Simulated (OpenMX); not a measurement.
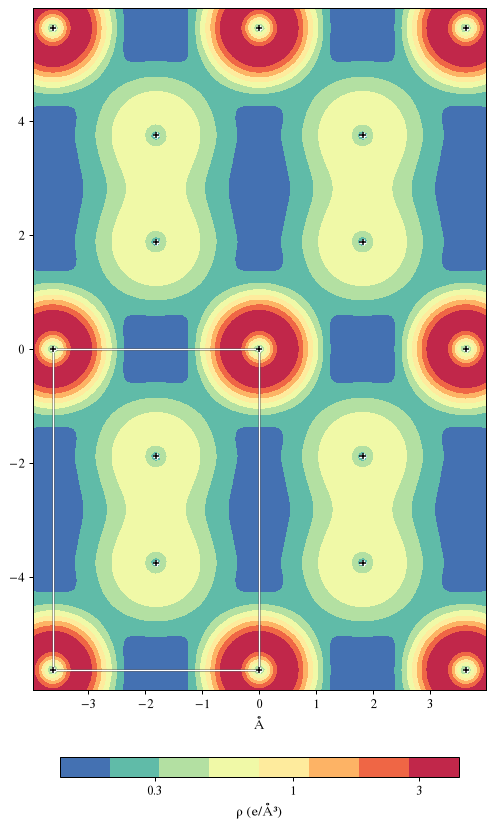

The valence charge density (pseudo) on a plane through atoms (crosses mark nuclei in the plane).

The calculation used OpenMX, Kohn-Sham DFT of a periodic cell, PBE, OpenMX 2013 PBE set.

Candidates:
A. ZrB₂, a = 3.25 Å, b = 3.25 Å, c = 3.62 Å, α = 90.00°, β = 90.00°, γ = 120.00°. Space group P6/mmm; computed pressure about −14 GPa in this cell.
B. Rh, a = 2.43 Å, b = 2.43 Å, c = 23.80 Å, α = 90.00°, β = 90.00°, γ = 93.94°. 
C. Al₂O₃, a = 5.15 Å, b = 5.28 Å, c = 5.28 Å, α = 65.83°, β = 69.08°, γ = 69.08°. Space group P1; a structure from a database of computed crystals, not necessarily the ambient phase; changed on purpose from its base cell (atoms moved at random by about 0.05 A); not relaxed (largest force 1.5 eV/Å).

> Which candidate gave the map?

Candidate A: ZrB₂ on the (110) plane of the conventional cell, which holds Zr and B. B–B (1.88 Å): ρ is about 0.68 e/Å³ halfway. Zr–B (2.61 Å): ρ is about 0.27 e/Å³ halfway.

Wall-clock times: PBE band structure (2 runs), 75 s to 4.2 min each on one thread of Intel Xeon 6975P-C (Granite Rapids); PBE single point (10 atoms), 6.8 min on one thread of Arm Neoverse V1. Each time covers all that its run computed. The hosts were shared with other jobs, which can slow a run.
